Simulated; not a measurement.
# TaN: what the fields show

```
Ta N
1.0
     2.18784    0.00000   -2.18784
     0.00000   -2.18784    2.18784
    -4.37569   -4.37569   -4.37569
Ta N
3 3
Direct
  0.66667 0.33333 0.83461
  0.00000 0.00000 0.50128
  0.33333 0.66667 0.16794
  0.00000 0.00000 0.98351
  0.33333 0.66667 0.65017
  0.66667 0.33333 0.31684
```

Space group R3m; not relaxed (largest force 1.2 eV/Å); computed pressure about 3 GPa in this cell.

The calculation used an electronic-structure code, DFT PBEsol, scalar-relativistic, plane waves, PAW.

In a PAW calculation such maps are meaningful between the atoms, not at the nuclei.

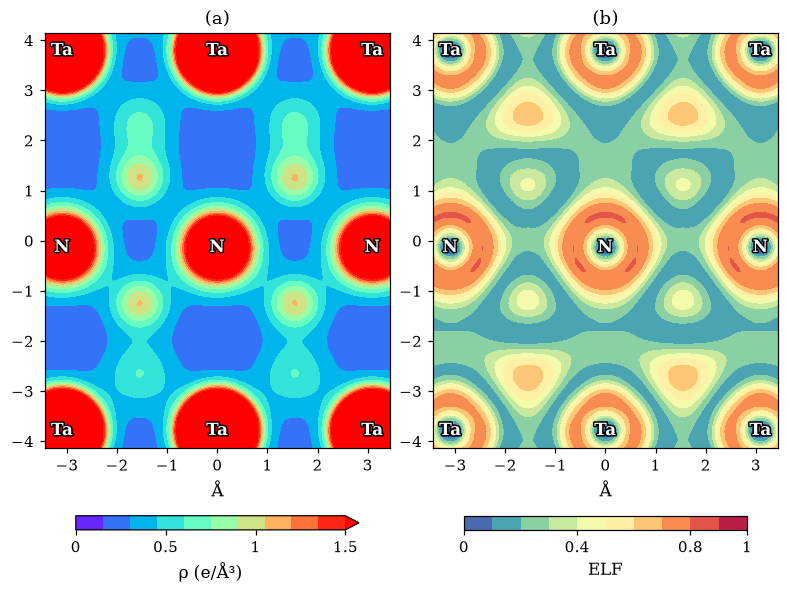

Figure 1. (a) valence pseudo-density; (b) electron localisation function on the (100) plane of the conventional cell.

Q: Read the bonding off the picture.

A: The section cuts through Ta and N sites. Atoms just off the plane (Ta, 0.9 Å away and N, 0.9 Å away) can leave unmarked features too. Ta–Ta (3.09 Å): ρ at the midpoint is about 0.25 e/Å³; the ELF is about 0.20 at the midpoint; no shared electron pair shows on this line. Between the atoms the lowest density in this plane is 0.17 e/Å³. The features right at Ta lie inside the PAW spheres, where the map follows smoothed inner orbitals and isn't to be read closely.

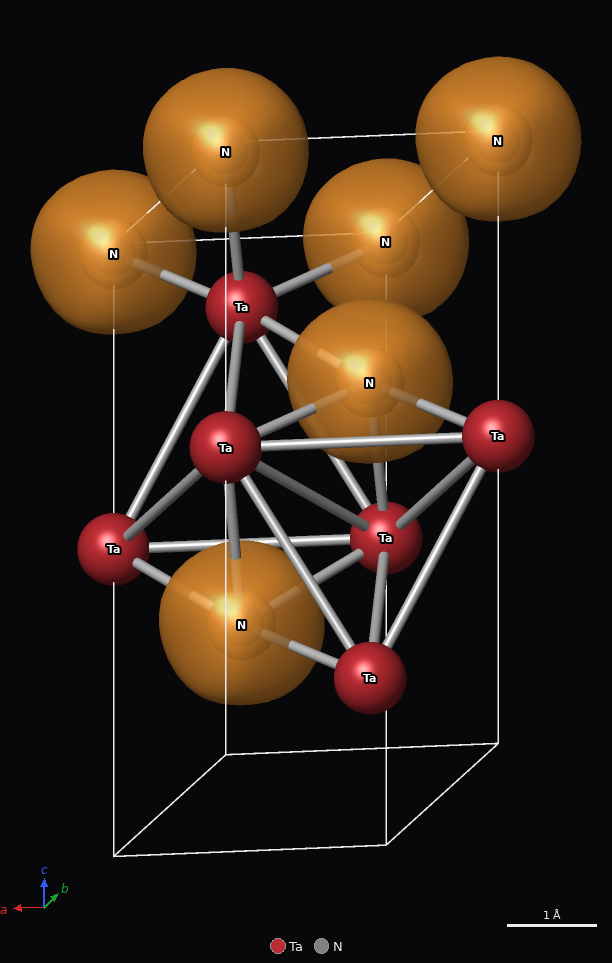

Figure 2. Isosurface of the ELF at 0.6 (orange), seen at an oblique angle. Only the valence region is drawn (cores and ρ < 0.01 e/Å³ removed). Sticks mark near contacts.

Q: What do the ELF domains correspond to?

A: The ELF exceeds this value in three regions wrapped around N (the valence shell of each), counted in one cell of 6 atoms. Regions shared between cells count once. Profiles from the grid: Ta–N (2.11 Å): the ELF peaks at about 0.80 in the valence shell of N, 0.6 Å from its nucleus, and is about 0.20 at the midpoint; no shared electron pair shows on this line.

Q: Metal or insulator at this level of theory?

A: It has no gap at the Fermi level in this calculation; for some compounds with open d or f shells that is a failure of the functional, or of the magnetic order tried, and not a property.

Cost: the PBEsol single point behind this (2 atoms in its input) took 25 s of wall time on 2 threads of Arm Neoverse V1, with a peak memory of 0.69 GiB. Command: `dft run input.yaml --threads 2 --pin off --max-ram 5120MiB --backend cpu --events-out ev --progress --plain --runs-dir out`. The host was shared, and the program was a development build.
